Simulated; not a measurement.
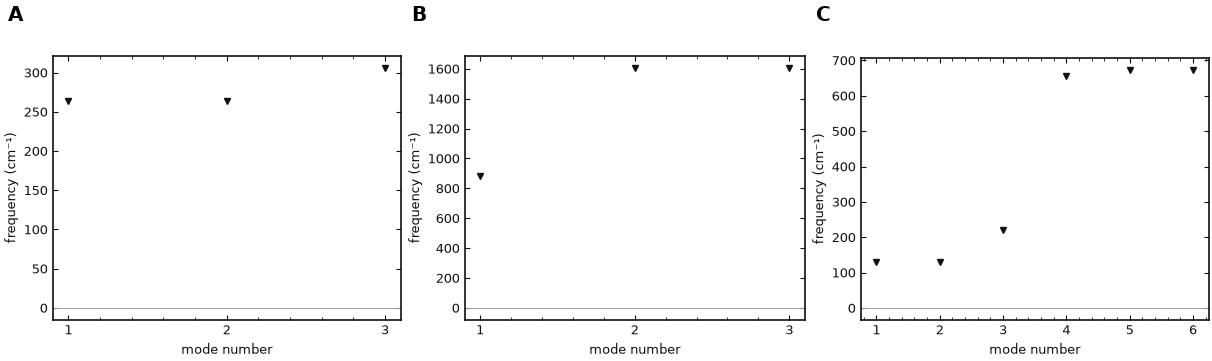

Each panel shows the zone-centre optical phonon frequencies (the three acoustic modes are left out) for one of these solids: C, R-3m (No. 166), 8.6 Å³/atom; Ta₂C, P-3m1 (No. 164), 13.4 Å³/atom; TiAl, P4/mmm (No. 123), 15.6 Å³/atom.

Calculation: harmonic phonon frequencies at the zone centre with atoms at rest in the given cell, without the long-range term of polar modes, the three translations left out, imaginary frequencies are negative; plane waves with PAW datasets, Γ-centred k mesh. Level: LDA, no spin polarisation.

> Match the panels to the solids.

A is TiAl (modes from 264.1 to 306.3 cm⁻¹); B is C (modes from 885.5 to 1607.7 cm⁻¹); C is Ta₂C (modes from 130.3 to 674.0 cm⁻¹).

For C, limits of the calculation: a crossing between the sampled k points may be missed; response not fully shown to be converged on the k mesh.

For Ta₂C, limits of the calculation: metal sensitive to the k mesh.

For TiAl, limits of the calculation: metal sensitive to the k mesh.

Timing: 3 timed runs behind this (LDA phonon) took 49 s to 3 min of wall time each, on one thread of various AMD EPYC and Intel Xeon processors. Launch command: `dft run input.yaml --threads 1 --pin off --max-ram 3072MiB --backend cpu --events-out ev --progress --plain --runs-dir out`. The hosts were shared, and the program was a development build.
